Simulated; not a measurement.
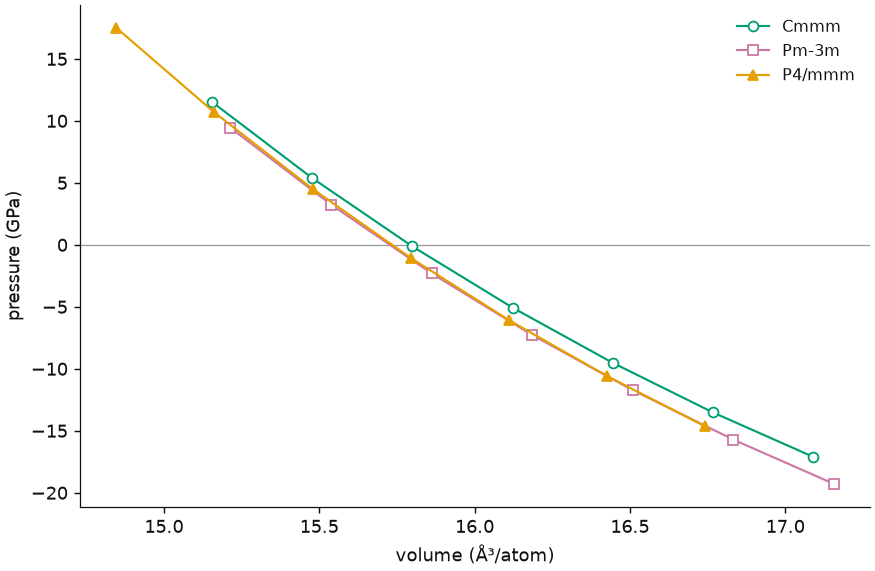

The picture above shows the pressure against volume, with one curve for each structure, for TaRu.

Method: all-electron LAPW DFT, no spin polarisation; energies at scaled volumes of the given cell, shape and fractions fixed, counted from the fit's minimum, third-order Birch-Murnaghan fit. Level: r2SCAN.

- occupations: Fermi–Dirac
- smearing width: 0.05 eV
- potentials: all electron LAPW, scalar relativistic

Settings that differ: Cmmm: k mesh 10×10×7; Pm-3m: k mesh 8×8×8; P4/mmm: k mesh 9×9×8.

Give the values behind the plot as a table.

Cmmm:
```tsv
volume (Å³/atom)	pressure (GPa)
15.15	11.52
15.48	5.38
15.80	-0.13
16.12	-5.07
16.44	-9.52
16.77	-13.52
17.09	-17.10
```

Pm-3m:
```tsv
volume (Å³/atom)	pressure (GPa)
15.21	9.44
15.54	3.25
15.86	-2.30
16.19	-7.27
16.51	-11.72
16.83	-15.71
17.16	-19.28
```

P4/mmm:
```tsv
volume (Å³/atom)	pressure (GPa)
14.85	17.51
15.16	10.68
15.48	4.52
15.79	-1.05
16.11	-6.07
16.43	-10.58
16.74	-14.64
```

Keep in mind: shape and atomic fractions are frozen while scaling, which makes layered, chain and framework solids too stiff.

Run times: 3 timed runs behind this (r2SCAN equation of state; inputs of 2 atoms) needed 2.7 to 8.7 min of wall time each, on one thread of various AMD EPYC and Intel Xeon processors. The hosts were shared, so the times are rough. The program was a development build.
